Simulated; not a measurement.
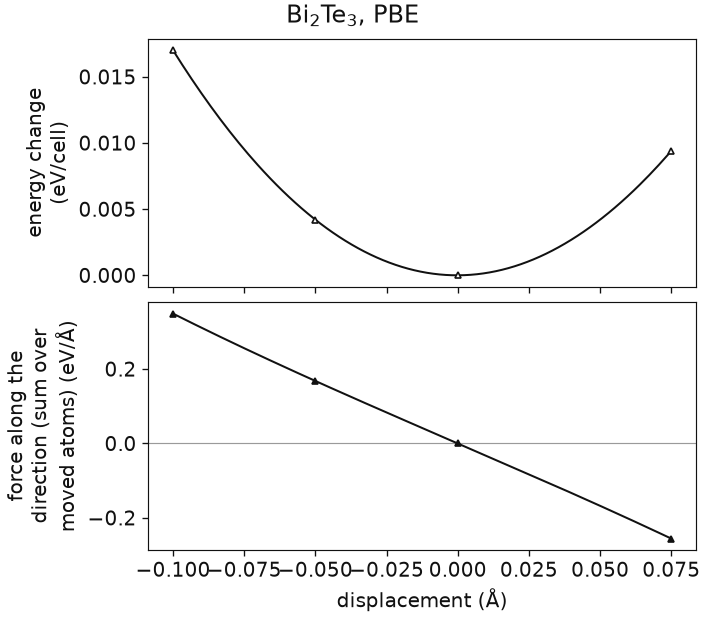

Plotted: energy change and force along the direction (sum over moved atoms) against displacement for Bi₂Te₃, space group R-3m (No. 166).

Structure:
```yaml
crystal:
  lattice:
    - [2.22327, 1.28361, 10.72289]
    - [-2.22327, 1.28361, 10.72289]
    - [0.00000, -2.56722, 10.72289]
  atoms:
    - { symbol: Bi, position: [0.39721, 0.39721, 0.39721] }
    - { symbol: Bi, position: [0.60279, 0.60279, 0.60279] }
    - { symbol: Te, position: [0.00000, 0.00000, 0.00000] }
    - { symbol: Te, position: [0.21603, 0.21603, 0.21603] }
    - { symbol: Te, position: [0.78397, 0.78397, 0.78397] }
```

Method: all atoms of one element of a crystal moved along a line, all else fixed, by plane-wave density functional theory with PAW datasets, free energies less that of the undisturbed cell; scalar-relativistic. Level: PBE, no spin polarisation.

```
       setting                                      value
   wave cutoff                                     420 eV
        k mesh                                   12×12×12
   occupations                                   Gaussian
smearing width                                    0.05 eV
       k shift                     (0, 0, 0) (mesh steps)
         start                                    relaxed
 moved element                                         Bi
     direction  (-0.5, -0.866, 0) (Cartesian unit vector)
```

Q: Is the given structure stable along this path?

A: Yes: the energy rises on both sides of the starting structure, which is therefore a minimum along this path.

Q: What does the force along the direction (sum over moved atoms) do across the range?

A: It falls from 0.3487 eV/Å at displacement −0.100 Å to −0.2559 eV/Å at 0.075 Å, and changes sign near 0.000 Å.

The computed values:

| displacement (Å) | energy change (eV/cell) | force along the direction (sum over moved atoms) (eV/Å) |
| --- | --- | --- |
| −0.100 | 0.0170 | 0.3487 |
| −0.050 | 0.0042 | 0.1677 |
| 0.000 | 0.0000 | 0.0000 |
| 0.075 | 0.0094 | −0.2559 |

Time and hardware: 4 of the runs behind this (PBE single point; inputs of 5 atoms) took 39 s to 2.6 min of wall time each, on one thread of Intel Xeon 6975P-C (Granite Rapids). Launch command: `dft run input.yaml --threads 1 --pin off --max-ram 2560MiB --backend cpu --events-out ev --progress --plain --runs-dir out`. The hosts were shared, and the program was a development build.
